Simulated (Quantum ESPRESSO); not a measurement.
## Cu$_{3}$Pt: 7 runs along one coordinate

System: Cu$_{3}$Pt (4 atoms in the cell).
Method: Kohn-Sham DFT of a periodic cell, PBEsol, GBRV 1.5 PBEsol, no spin polarisation (Quantum ESPRESSO 7.5).

The 7 runs differ only in the geometry, by an even scaling of the cell at fixed fractional positions. The structure derives from an entry of the Crystallography Open Database.

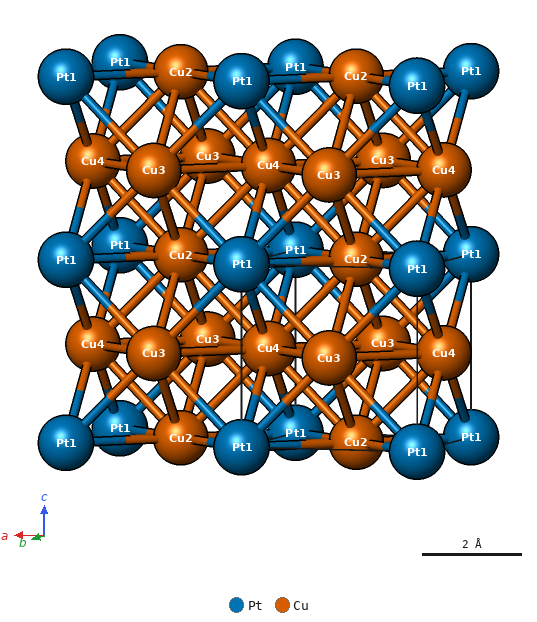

Figure 1. The structure of run 4 (ball-and-stick view of the cell of the calculation, repeated 2 × 1 × 2, seen at an oblique angle; atoms are numbered from 1 in the order of the input). An atom can appear more than once, as a periodic image.

### Input file of run 4
```
&CONTROL
  calculation = 'scf'
  prefix = 'pwscf'
  outdir = './tmp'
  pseudo_dir = './pseudo'
  tprnfor = .true.
  tstress = .true.
  disk_io = 'low'
/
&SYSTEM
  ibrav = 0
  nat = 4
  ntyp = 2
  ecutwfc = 56
  ecutrho = 448
  nbnd = 48
  occupations = 'smearing'
  smearing = 'fd'
  degauss = 0.00367493
/
&ELECTRONS
  conv_thr = 8d-10
  electron_maxstep = 120
  mixing_beta = 0.5
/
ATOMIC_SPECIES
Pt   195.0840 pt_pbesol_v1.4.uspp.F.UPF
Cu    63.5460 cu_pbesol_v1.2.uspp.F.UPF
CELL_PARAMETERS angstrom
   3.7100000000    0.0000000000    0.0000000000
   0.0000000000    3.7100000000    0.0000000000
   0.0000000000    0.0000000000    3.7100000000
ATOMIC_POSITIONS crystal
Pt     0.0000000000    0.0000000000    0.0000000000
Cu     0.5000000000    0.5000000000    0.0000000000
Cu     0.5000000000    0.0000000000    0.5000000000
Cu     0.0000000000    0.5000000000    0.5000000000
K_POINTS automatic
7 7 7 0 0 0
```

### File pp_density.in of run 4
```
&INPUTPP
  prefix = 'pwscf'
  outdir = './tmp'
  filplot = 'density.dat'
  plot_num = 0
/
&PLOT
  nfile = 1
  filepp(1) = 'density.dat'
  iflag = 3
  output_format = 6
  fileout = 'density.cube'
/
```

### File pp_potential.in of run 4
```
&INPUTPP
  prefix = 'pwscf'
  outdir = './tmp'
  filplot = 'potential.dat'
  plot_num = 11
/
&PLOT
  nfile = 1
  filepp(1) = 'potential.dat'
  iflag = 3
  output_format = 6
  fileout = 'potential.cube'
/
```

Command:
```bash
OMP_NUM_THREADS=1 mpirun -n 2 pw.x -nk 2 -in pw.in > pw.out
OMP_NUM_THREADS=1 mpirun -n 1 pp.x -in pp_density.in > pp_density.out
OMP_NUM_THREADS=1 mpirun -n 1 pp.x -in pp_potential.in > pp_potential.out
```

Run 5 has the same physical settings and fractional positions; its lattice vectors (Å) are:
```
   3.734570    0.000000    0.000000
   0.000000    3.734570    0.000000
   0.000000    0.000000    3.734570
```

### Results, with one run withheld

```csv
run,volume per atom (Å³),"free energy per atom, from the lowest run given (meV)",pressure (GPa)
1,12.000,6.41,5.94
2,12.256,0.00,1.33
3,12.511,0.46,−2.73
4,12.766,6.97,−6.19
5,13.022,?,?
6,13.277,35.37,−12.18
7,13.532,56.07,−14.62
```

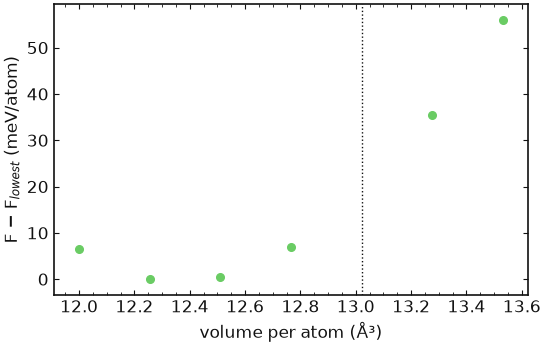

Figure 2. Free energy per atom of the runs given; the dotted line marks run 5.

What should run 5 give?

A cubic polynomial in V^(−2/3) (the Birch–Murnaghan form), fitted to the 6 runs given, misses them by at most 0.01 meV per atom. With x = V^(−2/3) − 0.18366 Å⁻², it reads F = 4.8995 − 3246.7 x + 4.7584e+05 x² + 1.3342e+06 x³ (meV per atom). At run 5 it gives 18.84 meV per atom, and the run itself gives 18.82. The slope of the fit gives a pressure −dF/dV of −8.98 GPa there, and the run prints −9.38 GPa. The two needn't agree exactly: the fit is approximate, and the printed stress carries an error of its own. The fit has its minimum at 12.364 Å³ per atom, where V d²F/dV² gives 197 GPa: the bulk modulus at this level, since symmetry fixes the shape and the positions.

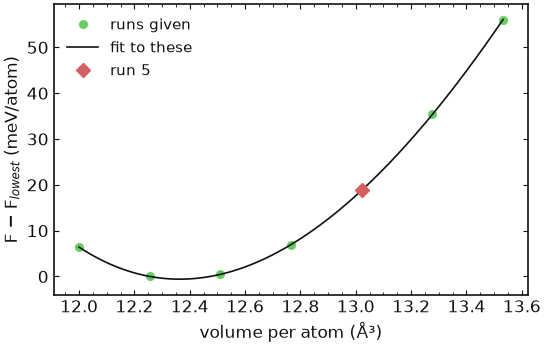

Figure 3. The fit and the withheld run.

### Some lines of the output (run 5)
```
[...]
     total energy              =   -1421.12423455 Ry
     total energy              =   -1421.12913604 Ry
     total energy              =   -1421.11535987 Ry
     total energy              =   -1421.12632087 Ry
     total energy              =   -1421.12480227 Ry
     total energy              =   -1421.12564696 Ry
     total energy              =   -1421.12568670 Ry
     total energy              =   -1421.12568775 Ry
     total energy              =   -1421.12568822 Ry
     the Fermi energy is    16.8073 ev
!    total energy              =   -1421.12568822 Ry
     The total energy is F=E-TS. E is the sum of the following terms:
     Computing stress (Cartesian axis) and pressure
          total   stress  (Ry/bohr**3)                   (kbar)     P=      -93.79
```

Notes on the run: negative rho. Spin–orbit coupling is left out, which matters for Pt.

Timing: 7 timed runs behind this (PBEsol single point; inputs of 4 atoms) took 37 to 42 s of wall time each (median 38 s), on 2 MPI ranks of Arm Neoverse V1. The hosts were shared with other jobs, which can slow a run.
